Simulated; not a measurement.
# A series of single points on Al$_{2}$O$_{3}$

System: Al$_{2}$O$_{3}$ (10 atoms in the cell).
Method: DFT LDA, scalar-relativistic, plane waves, PAW, no spin polarisation.

The 7 runs differ only in the geometry, by a strain of the cell at fixed fractional positions. Against run 4, the strain is εxx = η and εyy = η. The structure derives from a Materials Project entry.

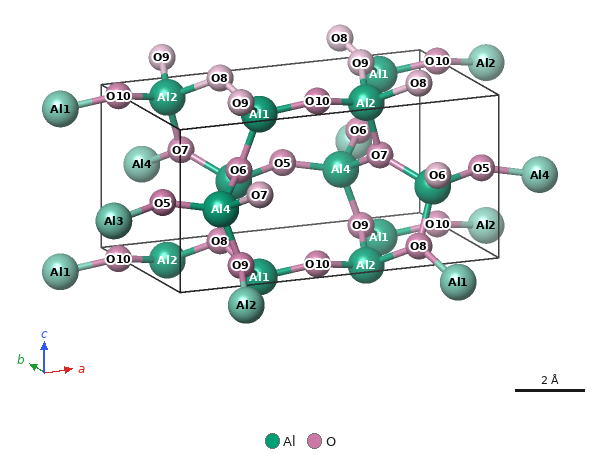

Figure 1. The structure of run 4 (ball-and-stick view of the cell 2 times as large as that of the calculation, set on its symmetry axes, seen slightly off an axis; neighbours outside the cell are drawn fainter; atoms are numbered from 1 in the order of the input).

## Input of run 4
```yaml
crystal:
  lattice:
    - [5.0580360461, -2.8706326459, 0.0]
    - [5.0580360461, 2.8706326459, 0.0]
    - [0.0, 0.0, 4.8892922639]
  atoms:
    - { symbol: Al, position: [0.9935659178, 0.6710618245, 0.9310641339] }
    - { symbol: Al, position: [0.3289381755, 0.0064340822, 0.9310641339] }
    - { symbol: Al, position: [0.6710618245, 0.9935659178, 0.4310641339] }
    - { symbol: Al, position: [0.0064340822, 0.3289381755, 0.4310641339] }
    - { symbol: O, position: [0.7806750411, 0.2193249589, 0.4923186447] }
    - { symbol: O, position: [0.8985870465, 0.6593069174, 0.5866465438] }
    - { symbol: O, position: [0.3406930826, 0.1014129535, 0.5866465438] }
    - { symbol: O, position: [0.6593069174, 0.8985870465, 0.0866465438] }
    - { symbol: O, position: [0.1014129535, 0.3406930826, 0.0866465438] }
    - { symbol: O, position: [0.2193249589, 0.7806750411, 0.9923186447] }
basis:
  ecutwfc: 420
kpoints:
  mp_grid: { grid: [6, 6, 6] }
hamiltonian:
  xc: lda
scf:
  occupations: { method: gaussian, width: 0.05 }
output:
  forces: true
  stress: true
  eigenvalues: true
```

Command:
```bash
dft run input.yaml --threads 2 --pin off --max-ram 5120MiB --backend cpu --events-out ev --progress --plain --runs-dir out
```

Run 3 differs from it as follows:
```diff
-    - [5.0580360461, -2.8706326459, 0.0]
-    - [5.0580360461, 2.8706326459, 0.0]
+    - [4.9376066165, -2.8022842495, 0.0]
+    - [4.9376066165, 2.8022842495, 0.0]
```

## Results, with one run withheld

| run | strain parameter η (%) | free energy per atom, from the lowest run given (meV) | pressure (GPa) | gap on the mesh (eV) |
| --- | --- | --- | --- | --- |
| 1 | −14.2857 | 386.62 | 55.62 | 5.32 |
| 2 | −11.9048 | 165.88 | 36.58 | 5.14 |
| 3 | −2.3810 | ? | ? | ? |
| 4 | 0.0000 | 0.00 | −13.12 | 3.52 |
| 5 | 2.3810 | 85.87 | −17.48 | 3.11 |
| 6 | 3.5714 | 137.87 | −19.24 | 2.91 |
| 7 | 4.7619 | 195.02 | −20.74 | 2.70 |

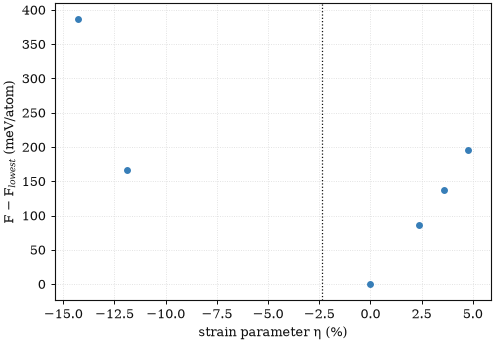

Figure 2. Free energy per atom of the runs given; the dotted line marks run 3.

Fit the runs given and predict run 3.

A cubic polynomial in the coordinate, fitted to the 6 runs given, misses them by at most 1.15 meV per atom. With x = η + 2.5794, it reads F = −64.585 + 16.661 x + 3.3712 x² − 0.11472 x³ (meV per atom). At run 3 it gives −61.15 meV per atom, and the run itself gives −56.70. The fit has its minimum at η = −4.7990 %. The gap on the mesh goes, without turning, from 5.32 eV in run 1 to 2.70 eV in run 7; run 3 has 3.91 eV. These are gaps of this functional on this mesh, which can miss the band edges; they aren't the measured gap.

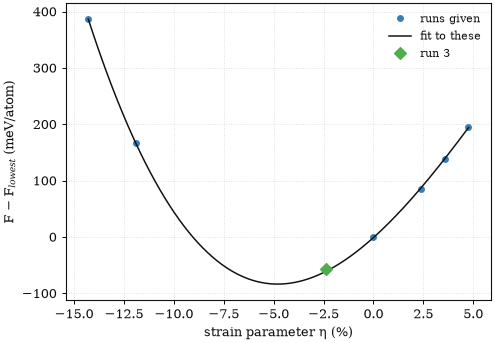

Figure 3. The fit and the withheld run.

## Output, shortened to warnings, some set-up lines, iterations and results (run 3)
```
Basis set: ecut = 420 eV, 2649 PW (Γ)
Symmetry: 4 space group operations
k-points: 52 of 216 (time reversal used)
Initial density: superposition of atomic densities (neutral atoms: chi_scale 0, normalization atom), corrected by the library's trained network
[...]
SCF iter   1: F=—  HF=-5397.956200 eV  |F-HF|=—  |Δ(HF+E_count)|=         —  Δρ=1.32e-2  dr2=2.29e-1  ethr=1.77e-3  ⟨swp⟩=6.8  Hψ=9124  notcnv=0  defer=42
SCF iter   2: F=—  HF=-5397.891572 eV  |F-HF|=—  |Δ(HF+E_count)|=   6.46e-2  Δρ=4.01e-3  dr2=8.14e-3  ethr=4.78e-4  ⟨swp⟩=2.5  Hψ=3533  notcnv=0  defer=139
SCF iter   3: F=—  HF=-5397.889463 eV  |F-HF|=—  |Δ(HF+E_count)|=   2.11e-3  Δρ=1.64e-3  dr2=2.58e-3  ethr=1.70e-5  ⟨swp⟩=2.0  Hψ=2705  notcnv=0  defer=87
SCF iter   4: F=—  HF=-5397.889148 eV  |F-HF|=—  |Δ(HF+E_count)|=   3.15e-4  Δρ=1.04e-3  dr2=1.22e-3  ethr=5.38e-6  ⟨swp⟩=2.2  Hψ=2239  notcnv=0  defer=87
SCF iter   5: F=—  HF=-5397.888872 eV  |F-HF|=—  |Δ(HF+E_count)|=   2.76e-4  Δρ=1.68e-4  dr2=5.66e-5  ethr=2.54e-6  ⟨swp⟩=2.5  Hψ=2573  notcnv=0  defer=87
SCF iter   6: F=—  HF=-5397.888889 eV  |F-HF|=—  |Δ(HF+E_count)|=   1.66e-5  Δρ=3.75e-5  dr2=2.42e-6  ethr=1.18e-7  ⟨swp⟩=2.1  Hψ=2127  notcnv=0  defer=87
SCF iter   7: F=-5397.888890 eV  HF=-5397.888889 eV  |F-HF|=1.80e-8  |Δ(HF+E_count)|=   5.61e-7  Δρ=4.94e-6  dr2=5.17e-8  ethr=2.08e-10  ⟨swp⟩=9.5  Hψ=8861  notcnv=0
SCF 1 converged in 7 iterations: F = -5397.888890 eV  dr2 = 5.17e-8
SCF converged after 7 iterations
Free energy (F): -5397.888890 eV
Harris-Foulkes:  -5397.888889 eV  (|F-HF|=1.80e-8)
Internal energy: -5397.888890 eV  (E = F + TS)
E sigma→0 (E₀):  -5397.888890 eV
Fermi energy:    4.125664 eV
--- Per-component energies (eV) ---
  E_band       = -199.581844
  E_kinetic    = 1156.369627
  E_local      = -2980.659450  (includes V_loc(G=0)·N_el)
  E_nonlocal   = 341.273848
  E_hartree    = 1102.367918
  E_xc         = -594.645259
  E_vxc        = -679.487631  (∫ρ·V_xc dr)
  E_paw        = -2660.671419  (= ΣΔE_a)
  E_vpaw       = -241.833007  (= ΣTr[D̂ρ^β])
  E_aug_tail   = 0.015488  (compensation charges beyond the density's cutoff)
  E_ewald      = -1762.744037
  E_core_change = 0.804395  (= ΣΔE_core)
  E_smearing   = -0.000000  (= −TS)
  E_closure    = 0.000000  (closes the sum)
  Σ components = -5397.888890   (vs F -5397.888890, Δ=0.00e0)
--- Forces (eV/Å), atoms counted from 1 ---
  atom   1  Al     0.47968855    -0.08941971     0.36059454
  atom   2  Al    -0.47968855    -0.08941971     0.36059454
  atom   3  Al     0.47968855     0.08941971     0.36059454
  atom   4  Al    -0.47968855     0.08941971     0.36059454
  atom   5  O      0.00000000    -0.40020700    -0.26868418
  atom   6  O     -0.14417294     0.04250164    -0.22625156
  atom   7  O      0.14417294     0.04250164    -0.22625156
  atom   8  O     -0.14417294    -0.04250164    -0.22625156
  atom   9  O      0.14417294    -0.04250164    -0.22625156
  atom  10  O      0.00000000     0.40020700    -0.26868418
  max |Σ_I F_I| component: 3.55e-6 eV/Å
--- Stress (GPa, compression-positive) ---
      -11.871852       0.000000       0.000000
        0.000000      -7.518754       0.000000
        0.000000       0.000000      -2.808583
  P = ⅓ Tr σ = -7.3997 GPa (-73.997 kbar)
```

Time and hardware: 7 timed runs behind this (LDA single point; inputs of 10 atoms) took 16 to 23 s of wall time each (median 22 s), on 2 threads of Intel Xeon at 2.5 GHz (Skylake/Cascade Lake). The hosts were shared, and the program was a development build.
